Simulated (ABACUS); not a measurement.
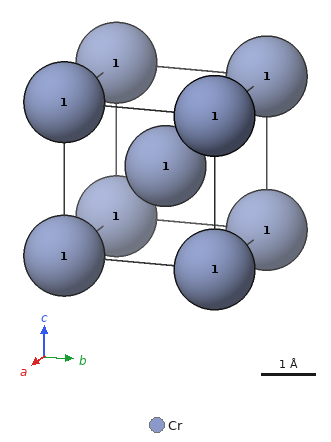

*The starting structure (spheres-only view of the cell 2 times as large as that of the calculation, set on its symmetry axes, seen slightly off an axis; atoms are numbered from 1 in the order of the input).*

**Geometry relaxation of Cr (part 1 of 4)**

Cr (Im-3m, 1 atom in the cell), computed with Kohn-Sham DFT of a periodic cell, TASK, SG15 ONCV 1.2 PBE (ABACUS 3.10.1).

The structure derives from a Materials Project entry. The run did not end well.

The input
```
INPUT_PARAMETERS
suffix              Cr
calculation         cell-relax
basis_type          pw
pseudo_dir          ./
latname             bcc
symmetry            1
dft_functional      MGGA_X_TASK+LDA_C_PW
ecutwfc             110
pseudo_rcut         10
nspin               2
nbands              13
ks_solver           dav
smearing_method     fd
smearing_sigma      0.00367493
scf_thr             1e-08
scf_nmax            100
mixing_type         broyden
mixing_beta         0.4
cal_force           1
cal_stress          1
mixing_tau          1
relax_nmax          60
force_thr_ev        0.005
relax_method        cg
out_stru            1
stress_thr          0.5
kpar                4
```

File STRU
```
ATOMIC_SPECIES
Cr 51.9961 Cr_ONCV_PBE-1.2.upf

LATTICE_CONSTANT
5.6104066729

ATOMIC_POSITIONS
Direct

Cr
0.0
1
0.0000000000 0.0000000000 0.0000000000 1 1 1 mag 3
```

File KPT
```
K_POINTS
0
Gamma
8 8 8 0 0 0
```

Launch command:
```bash
OMP_NUM_THREADS=1 mpirun -np 4 abacus > log
```

The program's output
```
ABACUS v3.10.1

               Atomic-orbital Based Ab-initio Computation at UStc

 ------------------------------------------------------------------------------------

 READING GENERAL INFORMATION
                           global_out_dir = OUT.Cr/
                           global_in_card = INPUT
                               pseudo_dir = ./
                              orbital_dir =
                                    DSIZE = 4
                                    GSIZE = 1

 READING UNITCELL INFORMATION
                                    ntype = 1
                  lattice constant (Bohr) = 5.61041
              lattice constant (Angstrom) = 2.9689

 READING ATOM TYPE 1
                               atom label = Cr
                      L=0, number of zeta = 1
                      L=1, number of zeta = 1
                      L=2, number of zeta = 1
             number of atom for this type = 1
               magnetization of element 1 = 3

                        TOTAL ATOM NUMBER = 1
DIRECT COORDINATES
    atom                   x                   y                   z     mag                  vx                  vy                  vz
taud_Cr1            0.0000000000        0.0000000000        0.0000000000  3.0000        0.0000000000        0.0000000000        0.0000000000

                          Volume (Bohr^3) = 88.2984
                             Volume (A^3) = 13.0845

 Lattice vectors: (Cartesian coordinate: in unit of a_0)
                 +0.5                +0.5                +0.5
                 -0.5                +0.5                +0.5
                 -0.5                -0.5                +0.5
 Reciprocal vectors: (Cartesian coordinate: in unit of 2 pi/a_0)
                   +1                  -0                  +1
                   -1                  +1                  -0
                   +0                  -1                  +1
 The esolver type has been set to : ksdft_pw

                PAO radial cut off (Bohr) = 10

 Read in pseudopotential file is Cr_ONCV_PBE-1.2.upf
                     pseudopotential type = NC
          exchange-correlation functional = PBE
                 nonlocal core correction = 0
                        valence electrons = 14
                                     lmax = 2
                           number of zeta = 0
                     number of projectors = 6
                           L of projector = 0
                           L of projector = 0
                           L of projector = 1
                           L of projector = 1
                           L of projector = 2
                           L of projector = 2
 XC functional updated to : MGGA_X_TASK+LDA_C_PW
          exchange-correlation functional = MGGA_X_TASK+LDA_C_PW
     initial pseudo atomic orbital number = 0
 The readin total magnetization is 3

 SETUP THE ELECTRONS NUMBER
            electron number of element Cr = 14
      total electron number of element Cr = 14
            AUTOSET number of electrons:  = 14
                           occupied bands = 7
                                   NBANDS = 13
                                   NLOCAL = 9

%%%%%%%%%%%%%%%%%%%%%%%%%%%%%%%%%%%%%%%%%%%%%%%%%%%%%%%%%%%%%%%%%%%%%%%%%%%%%%%%%%%%%%%%%%%%%%%%%%%%%%%%%%
 Warning: the number of valence electrons in pseudopotential > 6 for Cr: [Ar] 3d5 4s1
 Pseudopotentials with additional electrons can yield (more) accurate outcomes, but may be less efficient.
 If you're confident that your chosen pseudopotential is appropriate, you can safely ignore this warning.
%%%%%%%%%%%%%%%%%%%%%%%%%%%%%%%%%%%%%%%%%%%%%%%%%%%%%%%%%%%%%%%%%%%%%%%%%%%%%%%%%%%%%%%%%%%%%%%%%%%%%%%%%%

 SETUP THE PLANE WAVE BASIS
 energy cutoff for charge/potential (unit:Ry) = 440
            fft grid for charge/potential = [ 36, 36, 36 ]
                        fft grid division = [ 1, 1, 1 ]
        big fft grid for charge/potential = [ 36, 36, 36 ]
                                     nbxx = 46656
                                     nrxx = 46656

 SETUP PLANE WAVES FOR CHARGE/POTENTIAL
                    number of plane waves = 13811
                         number of sticks = 781

 PARALLEL PW FOR CHARGE/POTENTIAL
     PROC   COLUMNS(POT)             PW
        1            781          13811
 --------------- sum -------------------
        1            781          13811
                            number of |g| = 163
                                  max |g| = 350
                                  min |g| = 0

----------- Double Check Mixing Parameters Begin ------------
mixing_type: broyden
mixing_beta: 0.4
mixing_gg0: 1
mixing_gg0_min: 0.1
mixing_beta_mag: 1.6
mixing_gg0_mag: 0
mixing_ndim: 8
----------- Double Check Mixing Parameters End ------------

 LATTICE VECTORS: (CARTESIAN COORDINATE: IN UNIT OF A0)
                 +0.5                +0.5                +0.5
                 -0.5                +0.5                +0.5
                 -0.5                -0.5                +0.5
                       right hand lattice = 1
                                   NORM_A = 0.866025
                                   NORM_B = 0.866025
                                   NORM_C = 0.866025
                           ALPHA (DEGREE) = 70.5288
                           BETA  (DEGREE) = 109.471
                           GAMMA (DEGREE) = 70.5288

 The lattice vectors have been changed (STRU_SIMPLE.cif)

(for optimal symmetric configuration:)
                             BRAVAIS TYPE = 2
                     BRAVAIS LATTICE NAME = 02. Cubic I (body-centered)
                                    ibrav = 2
                                    IBRAV = 2
                                  BRAVAIS = BODY CENTERED CUBIC
                       LATTICE CONSTANT A = 1
Original cell was already a primitive cell.
                        ROTATION MATRICES = 48
              PURE POINT GROUP OPERATIONS = 48
                   SPACE GROUP OPERATIONS = 48
                              POINT GROUP = O_h
               POINT GROUP IN SPACE GROUP = O_h

 SETUP K-POINTS
                                    nspin = 2
                   Input type of k points = Monkhorst-Pack(Gamma)
                                   nkstot = 512
                       right hand lattice = 1
(for reciprocal lattice: )
                             BRAVAIS TYPE = 3
                     BRAVAIS LATTICE NAME = 03. Cubic F (face-centered)
                                    ibrav = 3
                       right hand lattice = 1
(for k-lattice: )
                             BRAVAIS TYPE = 3
                     BRAVAIS LATTICE NAME = 03. Cubic F (face-centered)
                                    ibrav = 3
                       right hand lattice = 1
                        ROTATION MATRICES = 48
                               nkstot_ibz = 29
K-POINTS REDUCTION ACCORDING TO SYMMETRY
     IBZ    DIRECT_X    DIRECT_Y    DIRECT_Z  WEIGHT  ibz2bz
       1  0.00000000  0.00000000  0.00000000  0.0020       0
       2  0.12500000  0.12500000  0.00000000  0.0234       1
       3  0.25000000  0.25000000  0.00000000  0.0234       2
       4  0.37500000  0.37500000  0.00000000  0.0234       3
       5  0.50000000  0.50000000  0.00000000  0.0117       4
       6  0.12500000  0.25000000  0.12500000  0.0469      10
       7  0.25000000  0.37500000  0.12500000  0.0938      11
       8  0.37500000  0.50000000  0.12500000  0.0938      12
       9  0.25000000  0.50000000  0.25000000  0.0469      20
      10  0.37500000 -0.25000000  0.37500000  0.0469      21
      11  0.12500000  0.12500000  0.12500000  0.0117      73
      12  0.25000000  0.25000000  0.12500000  0.0469      74
      13  0.37500000  0.37500000  0.12500000  0.0469      75
      14  0.50000000  0.50000000  0.12500000  0.0234      76
      15  0.25000000  0.37500000  0.25000000  0.0469      83
      16  0.37500000  0.50000000  0.25000000  0.0938      84
      17  0.12500000  0.37500000  0.12500000  0.0156      89
      18  0.37500000 -0.37500000  0.37500000  0.0156      93
      19  0.25000000  0.50000000  0.12500000  0.0469      97
      20  0.37500000 -0.12500000  0.37500000  0.0234     105
      21  0.37500000 -0.25000000  0.25000000  0.0469     106
      22  0.25000000  0.25000000  0.25000000  0.0117     146
      23  0.37500000  0.37500000  0.25000000  0.0469     147
      24  0.50000000  0.50000000  0.25000000  0.0234     148
      25  0.37500000  0.50000000  0.37500000  0.0469     156
      26  0.25000000 -0.25000000  0.25000000  0.0039     178
      27  0.37500000  0.37500000  0.37500000  0.0117     219
      28  0.50000000  0.50000000  0.37500000  0.0234     220
      29  0.50000000  0.50000000  0.50000000  0.0020     292

                               nkstot now = 29
[... K-POINTS DIRECT COORDINATES: 29 rows ...]

           k-point number in this process = 8
       minimum distributed K point number = 7
[... stars of the k points ...]
                             nks(nspin=2) = 16
                          nkstot(nspin=2) = 58

[... K-POINTS CARTESIAN COORDINATES: 16 rows ...]

[... K-POINTS DIRECT COORDINATES: 16 rows ...]

 SETUP PLANE WAVES FOR WAVE FUNCTIONS
     energy cutoff for wavefunc (unit:Ry) = 110
              fft grid for wave functions = [ 36, 36, 36 ]
                    number of plane waves = 2123
                         number of sticks = 221

 PARALLEL PW FOR WAVE FUNCTIONS
     PROC   COLUMNS(POT)             PW
        1            221           2123
 --------------- sum -------------------
        1            221           2123

 SETUP NONLOCAL PSEUDOPOTENTIALS IN PLANE WAVE BASIS
 Cr non-local projectors:
 projector 1 L=0
 projector 2 L=0
 projector 3 L=1
 projector 4 L=1
 projector 5 L=2
 projector 6 L=2
      TOTAL NUMBER OF NONLOCAL PROJECTORS = 18

 Init Non-Local PseudoPotential table :
 Init Non-Local-Pseudopotential done.

                                     npwx = 1734

 -------------------------------------------
 STEP OF RELAXATION : 1
 -------------------------------------------
                                 init_chg = atomic

 PW ALGORITHM --------------- ION=   1  ELEC=   1--------------------------------
          total magnetism (Bohr mag/cell) = 1.55668
       absolute magnetism (Bohr mag/cell) = 1.55668
                        nelec for spin up = 7.77834
                      nelec for spin down = 6.22166

 Density error is 0.306418143479
                          Error Threshold = 0.01
----------------------------------------------------------
     Energy           Rydberg                 eV
----------------------------------------------------------
 E_KohnSham     -165.5020774014      -2251.7712834959
 E_Harris       -170.6064265960      -2321.2195171241
 E_Fermi        1.6579873196         22.5580747589
----------------------------------------------------------

 PW ALGORITHM --------------- ION=   1  ELEC=   2--------------------------------
          total magnetism (Bohr mag/cell) = 0.33580134849
       absolute magnetism (Bohr mag/cell) = 0.499578323847
                        nelec for spin up = 7.16790067425
                      nelec for spin down = 6.83209932575

 Density error is 0.0211206208952
                          Error Threshold = 0.00218870102485
----------------------------------------------------------
     Energy           Rydberg                 eV
----------------------------------------------------------
 E_KohnSham     -165.6089766338      -2253.2257221685
 E_Harris       -166.1518459575      -2260.6118382404
 E_Fermi        1.6314374782         22.1968456343
----------------------------------------------------------

 PW ALGORITHM --------------- ION=   1  ELEC=   3--------------------------------
          total magnetism (Bohr mag/cell) = 0.0012326566947
       absolute magnetism (Bohr mag/cell) = 0.0558191967843
                        nelec for spin up = 7.00061632835
                      nelec for spin down = 6.99938367165

 Density error is 0.00604054859175
                          Error Threshold = 0.000150861577823
----------------------------------------------------------
     Energy           Rydberg                 eV
----------------------------------------------------------
 E_KohnSham     -165.6823775919      -2254.2243934372
 E_Harris       -165.8116980678      -2255.9838887780
 E_Fermi        1.6276850515         22.1457912494
----------------------------------------------------------

 PW ALGORITHM --------------- ION=   1  ELEC=   4--------------------------------
          total magnetism (Bohr mag/cell) = -0.0128517473405
       absolute magnetism (Bohr mag/cell) = 0.15841516568
                        nelec for spin up = 6.99357412633
                      nelec for spin down = 7.00642587367

 Density error is 0.00156524170943
                          Error Threshold = 4.31467756553e-05
----------------------------------------------------------
     Energy           Rydberg                 eV
----------------------------------------------------------
 E_KohnSham     -165.7666115608      -2255.3704553793
 E_Harris       -165.7638724431      -2255.3331877717
 E_Fermi        1.6074779177         21.8708590906
----------------------------------------------------------

 PW ALGORITHM --------------- ION=   1  ELEC=   5--------------------------------
          total magnetism (Bohr mag/cell) = -0.000920955972243
       absolute magnetism (Bohr mag/cell) = 0.136941407335
                        nelec for spin up = 6.99953952201
                      nelec for spin down = 7.00046047799

 Density error is 0.000495879405023
                          Error Threshold = 1.11802979245e-05
----------------------------------------------------------
     Energy           Rydberg                 eV
----------------------------------------------------------
 E_KohnSham     -165.8461441768      -2256.4525521336
 E_Harris       -165.8413501589      -2256.3873261741
 E_Fermi        1.5938705949         21.6857219649
----------------------------------------------------------

 PW ALGORITHM --------------- ION=   1  ELEC=   6--------------------------------
          total magnetism (Bohr mag/cell) = 0.000181107236942
       absolute magnetism (Bohr mag/cell) = 0.0279952897108
                        nelec for spin up = 7.00009055362
                      nelec for spin down = 6.99990944638

 Density error is 0.000487035952234
                          Error Threshold = 3.54199575017e-06
----------------------------------------------------------
     Energy           Rydberg                 eV
----------------------------------------------------------
 E_KohnSham     -165.8256925371      -2256.1742933005
 E_Harris       -165.7419690430      -2255.0351767240
 E_Fermi        1.5807532525         21.5072513655
----------------------------------------------------------
```

Timing: the TASK cell relaxation behind this lasted 6.9 min of wall time on 4 MPI ranks of Intel Xeon Platinum 8375C (Ice Lake). The host was shared with other jobs, which can slow a run.
